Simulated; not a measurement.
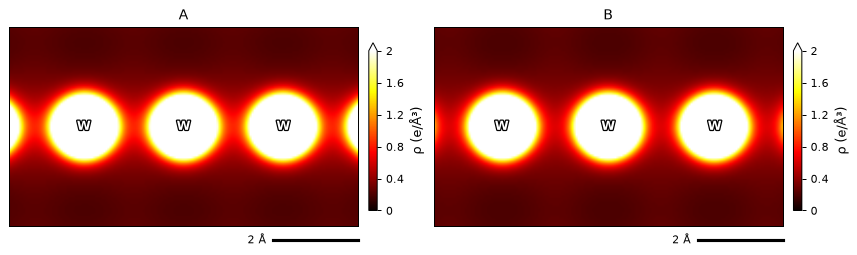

W. The valence pseudo-density of two cells that differ in size and shape, on the (101̄) plane of each (indices in the axes of the calculation cell), at one length scale and on one colour scale; one has 14.7 and the other 15.5 Å³ an atom.

Level of theory: DFT LDA, scalar-relativistic, plane waves, PAW.

In a PAW calculation such maps are meaningful between the atoms, not at the nuclei.

Which is the denser cell? Describe the effect of the change.

Panel A is the smaller cell, by 5 % in volume. From the larger cell to the smaller, the shortest W–W contact goes from 2.49 to 2.34 Å, and the density at its midpoint from 0.64 to 0.84 e/Å³; the pressure goes from 13 to 41 GPa.

PAW datasets: the set soft_1.

Run times: of two timed runs behind this (LDA single point), the shorter took 5.2 s of wall time and the longer 9.2 s, on one thread of AMD EPYC 9R45 (Zen 5). The hosts were shared with other jobs. The program was a development build.
